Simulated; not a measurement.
AgPd

Input file:

```
crystal:
  lattice:
    - [1.3807446969, 0.7971733224, 4.5337751862]
    - [-1.3807446969, 0.7971733224, 4.5337751862]
    - [0.0, -1.5943466449, 4.5337751862]
  atoms:
    - { symbol: Ag, position: [0.0, 0.0, 0.0] }
    - { symbol: Pd, position: [0.5, 0.5, 0.5] }
basis:
  ecutwfc: 420
kpoints:
  mp_grid: { grid: [18, 18, 18] }
hamiltonian:
  xc: lda
scf:
  occupations: { method: fermi_dirac, width: 0.15 }
output:
  forces: true
  stress: true
  eigenvalues: true
  write_density: true
  write_potential: true
  elf: true
  volumetric_format: npy
relax:
  adjacent_minimum: "off"
  f_tol: 0.001
  max_steps: 60
  cell: { stress_tol: 0.01 }
```

Run with:

```sh
dft run input.yaml --threads 1 --pin off --max-ram 2560MiB --backend cpu --events-out ev --progress --plain --runs-dir out
```

Below, planes, directions and counts refer to the conventional cell (a = 2.76 Å, b = 2.76 Å, c = 13.61 Å, α = 90.00°, β = 90.00°, γ = 120.00°).

Space group R-3m; a cell that goes back to a database of computed crystals (as listed there, or changed since), not necessarily the ambient phase; computed without spin polarisation.

All numbers below come from DFT LDA, scalar-relativistic, plane waves, PAW.

What will maps of the valence pseudo-density and electron localisation function show?

Answer. Ag–Ag (2.76 Å): ρ at the midpoint is about 0.27 e/Å³; the ELF is about 0.15 at the midpoint: no shared electron pair shows on this line.
Pd–Pd (2.76 Å): ρ at the midpoint is about 0.3 e/Å³; the ELF is about 0.20 at the midpoint; no localised pair shows between them.

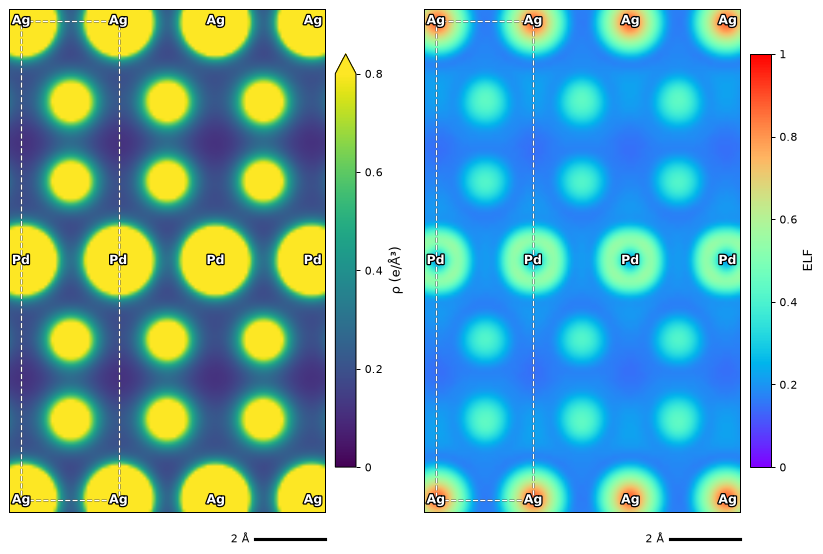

Computed valence pseudo-density and electron localisation function on the (100) plane of the conventional cell, in this order. Atoms just off the plane (Ag, 0.8 Å away and Pd, 0.8 Å away) can leave unmarked features too.

Cost: a run of the LDA cell relaxation behind this (2 atoms in its input) needed 2.6 min of wall time on one thread of Arm Neoverse N1, with a peak memory of 0.63 GiB. The host was shared, and the program was a development build.
